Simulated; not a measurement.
```
CELL_PARAMETERS angstrom
-2.42129 0.00000 0.00000
0.00000 0.00000 -7.06704
0.00000 -12.89190 0.00000
ATOMIC_POSITIONS crystal
Cu 0.00000 0.00000 0.50000
O 0.00000 0.58756 0.50000
O 0.00000 0.41243 0.50000
Cu 0.00000 0.00000 0.00000
O 0.00000 0.58756 0.00000
O 0.00000 0.41243 0.00000
```

Space group Pmmm; a cell that goes back to a database of computed crystals (as listed there, or changed since), not necessarily the ambient phase; not relaxed (largest force 0.7 eV/Å); spin-polarised.

All numbers below come from DFT PBE, scalar-relativistic, plane waves, PAW.

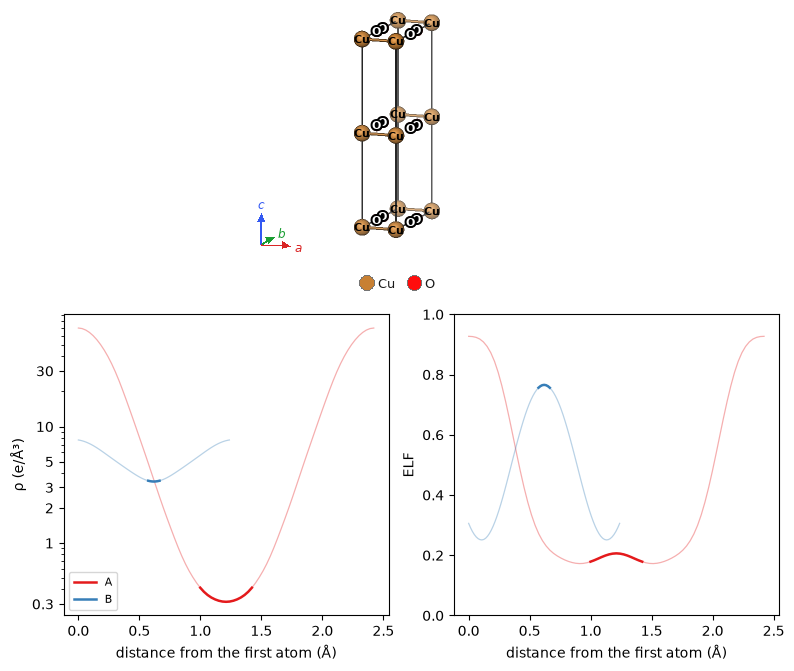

CuO2. Valence electron density and electron localisation function along straight lines between neighbouring atoms. Thin, pale parts lie inside the atomic spheres. The structure is drawn too.

In a PAW calculation such maps are meaningful between the atoms, not at the nuclei.

**Which curve belongs to which contact (Cu–Cu and O–O)? The first atom named is at distance zero.**

Curve A: Cu–Cu (2.42 Å): ρ at the midpoint is about 0.31 e/Å³; the ELF is about 0.20 at the midpoint (no shared electron pair shows on this line). Curve B: O–O (1.24 Å): ρ is about 3.4 e/Å³ halfway; the ELF peaks at about 0.75 between the atoms.

Run time: the PBE single point behind this (6 atoms in its input) took 59 s of wall time on one thread of Intel Xeon 6975P-C (Granite Rapids), with a peak memory of 1.3 GiB. The command was `dft run input.yaml --threads 1 --pin off --max-ram 2560MiB --backend cpu --events-out ev --progress --plain --runs-dir out`. The host was shared, and the program was a development build.
